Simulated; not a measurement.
Given this structure:

```
CELL_PARAMETERS angstrom
3.97100 0.00000 0.00000
0.00000 3.97100 0.00000
0.00000 0.00000 8.72900
ATOMIC_POSITIONS crystal
Zr 0.00000 0.00000 0.00000
Ga 0.50000 0.50000 0.00000
Ga 0.00000 0.50000 0.25000
Ga 0.50000 0.00000 0.25000
Zr 0.50000 0.50000 0.50000
Ga 0.00000 0.00000 0.50000
Ga 0.50000 0.00000 0.75000
Ga 0.00000 0.50000 0.75000
```

### Before looking at a picture, describe the arrangement of atoms.

The stoichiometry is ZrGa₃. It takes space group I4/mmm (No. 139) on a body-centred tetragonal lattice. With Z = 2, the cell contains 2 Zr, 6 Ga. Within bonding distance, the neighbour counts come to Zr 12 and Ga 12.

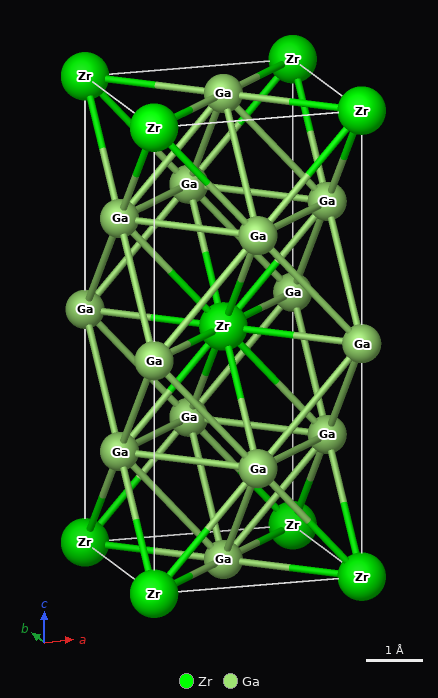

Shown here is a ball-and-stick view of the crystal, taken slightly off an axis. The conventional unit cell is outlined; an atom on or near a face, edge or corner is repeated at each equivalent position.

The cell started as a structure as deposited in the Crystallography Open Database. Earlier steps of the study may have refined or changed the cell and positions. It went into a calculation with the program.

A run of the PBEsol single point behind this (4 atoms in its input) needed 3.6 s of wall time on one thread of Arm Neoverse V2, with a peak memory of 0.37 GiB. The command was `dft run input.yaml --threads 1 --pin off --max-ram 3072MiB --backend cpu --events-out ev --progress --plain --runs-dir out`. The host was shared, so the time is rough. The program was a development build.
